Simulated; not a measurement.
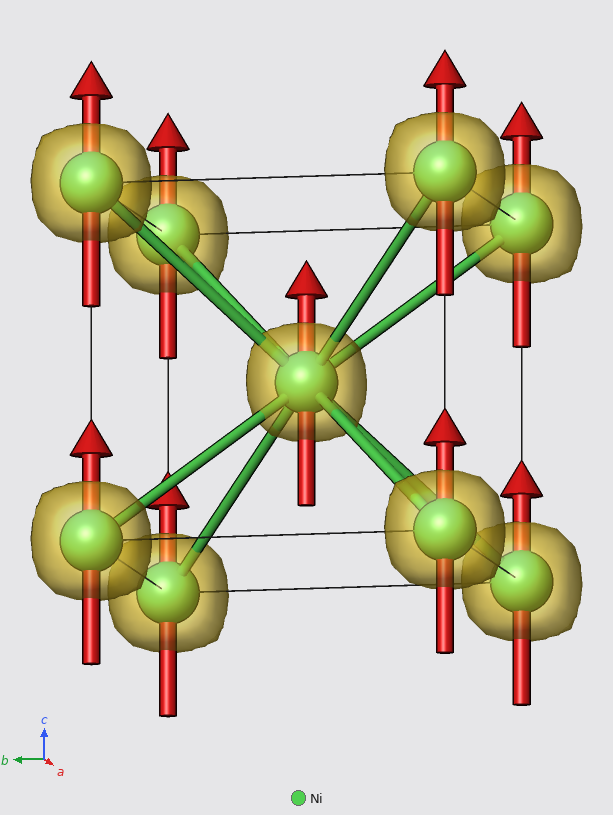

Figure. Ni. Isosurface of the size of the magnetisation density at 0.3 e/Å³ (yellow), with the spin moments of the magnetic sites as arrows; seen at an oblique angle.

Space group Im-3m; a cell that goes back to a database of computed crystals (as listed there, or changed since), not necessarily the ambient phase; with non-collinear spins.

The calculation used DFT, LDA, PAW with the program's default frozen-core files, scalar-relativistic.

Question: Describe the magnetic structure.

Answer: Spin moments: Ni 0.5 μB. All point the same way (ferromagnetic), along [0 0 1] of the cell.

Run time: the run behind this (2 atoms in its input) took 25 s of wall time on 2 threads of Arm Neoverse V1, with a peak memory of 0.31 GiB. The host was shared with other jobs. The program was a development build.
